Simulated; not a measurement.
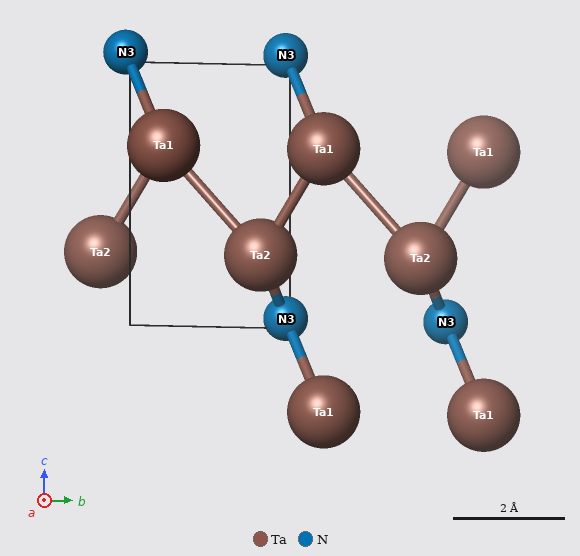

Solid Ta2N (set up in P1), before the relaxation. The picture is a ball-and-stick view of the cell of the calculation, repeated 1 × 2 × 1 with one cell outlined, seen along the a axis.

Case: all atoms moved at random, sigma 0.25 Å for each component, cell strained at random, sigma 0.06; relaxed back.

Computed with DFT PBEsol, scalar-relativistic, plane waves, PAW.

Input
```yaml
crystal:
  lattice:
    - [2.6862403415, 0.0051797771, 0.0213482906]
    - [-1.3386343522, 2.8918381219, -0.0394833594]
    - [0.0334463008, -0.0521177627, 4.7582358719]
  atoms:
    - { symbol: Ta, position: [0.6774145943, 0.2104656749, 0.685705842] }
    - { symbol: Ta, position: [0.3110362283, 0.8167030472, 0.2768180337] }
    - { symbol: "N", position: [0.0115491773, -0.0271687221, 0.0374761244] }
basis:
  ecutwfc: 420
kpoints:
  mp_grid: { grid: [12, 12, 8] }
hamiltonian:
  xc: pbesol
scf:
  occupations: { method: gaussian, width: 0.15 }
output:
  forces: true
  stress: true
  eigenvalues: true
relax:
  adjacent_minimum: "off"
  f_tol: 0.01
  max_steps: 80
```

Run as
```bash
dft run input.yaml --threads 2 --pin off --max-ram 5120MiB --backend cpu --events-out ev --progress --plain --runs-dir out
```

Question: Predict the outcome.

Answer: Ta2 moves most: 0.59 Å roughly along −b. Largest moves by element: Ta 0.59 Å, N 0.21 Å. The lattice vectors keep their values. Near-neighbour distances that change, for instance: Ta1–Ta2 3.134 → 4.063 Å, Ta1–Ta2 (another image) 3.721 → 2.877 Å, Ta1–Ta2 (another image) 2.287 → 3.099 Å, Ta1–N3 2.743 → 2.186 Å. New near contacts form, among them: Ta1–N3 (2.74 → 2.19 Å), Ta2–N3 (2.69 → 2.19 Å). Among the angles between lasting bonds that change: Ta2–Ta1–N3 127.5° → 95.7°, Ta1–Ta2–N3 141.5° → 158.6°, Ta2–Ta1–N3 124.5° → 109.6°. The space group (tolerance 0.01 Å) goes from P1 (No. 1) to P-1 (No. 2). After 7 accepted moves (10 points after the start) the energy has fallen by 1591 meV per atom. Largest force component: 14 eV/Å at the start, 0.00032 eV/Å at the end. The line search rejected the trial steps at points 7, 9 of the run, counted from 0. 1 step only repeated the SCF at the same geometry.

Step by step:

| step | E − E(0), meV/atom | largest force component, eV/Å | note |
| --- | --- | --- | --- |
| 0 | 0.00 | 13.7053 |  |
| 1 | -1116.04 | 5.0820 |  |
| 2 | -1490.25 | 1.3461 |  |
| 3 | -1565.87 | 0.5065 |  |
| 4 | -1587.21 | 0.2246 |  |
| 5 | -1590.26 | 0.0878 |  |
| 6 | -1590.80 | 0.0110 |  |
| 7 | -1590.80 | 0.0290 | rejected |
| 8 | -1590.80 | 0.0113 | same geometry, SCF repeated |
| 9 | -1590.79 | 0.0302 | rejected |
| 10 | -1590.80 | 0.0003 |  |

After the run, drawn alike:

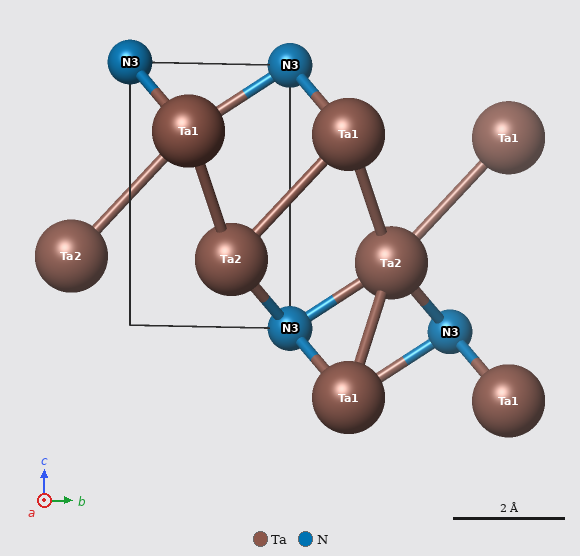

Timing: the PBEsol relaxation behind this (3 atoms in its input) needed 3.7 min of wall time on 2 threads of Arm Neoverse V1, with a peak memory of 0.66 GiB. The host was shared, and the program was a development build.
